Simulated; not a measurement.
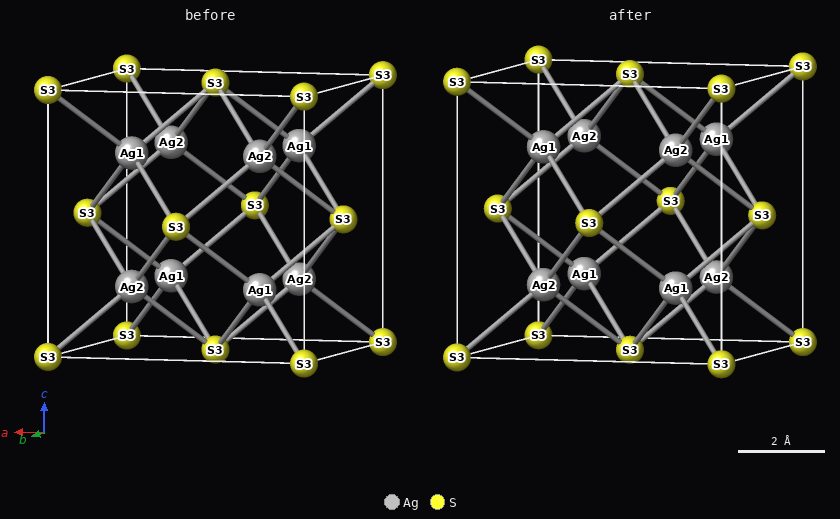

Left: a symmetric starting cell of Ag$_{2}$S. Right: the same structure after one change, at the same scale. Style: ball-and-stick. Shown: the conventional cell (4 times the calculation's cell), from a free direction. Lengths and directions refer to the drawn axes.

Method: DFT PBE, scalar-relativistic, plane waves, PAW. Set-up: plane-wave cutoff 420 eV; k-point mesh 12 × 12 × 12; occupations gaussian; smearing width 0.1 eV; no spin polarisation.

**Which change leads from the left to the right?**

All lengths are scaled by +3.3 % (volume +10.1 %), the atoms keeping their fractional coordinates. No relaxation follows. The starting cell wasn't computed here and needn't be at equilibrium, so pressure and forces aren't due to the change alone.

**How do the computed properties respond?**

The pressure is −5.0 GPa (not all of it need come from the change, since the unchanged cell can be under pressure at this level too). All forces vanish by symmetry. Near-neighbour distances before and after: Ag–S 2.705 → 2.794 Å. The space group stays Fm-3m (No. 225).

The PBE single point behind this (3 atoms in its input) took 15 s of wall time on one thread (processor not recorded). The command was `dft run input.yaml --threads 1 --pin off --max-ram 1331MiB --backend cpu --events-out ev --progress --plain --runs-dir out`. The program was a development build.
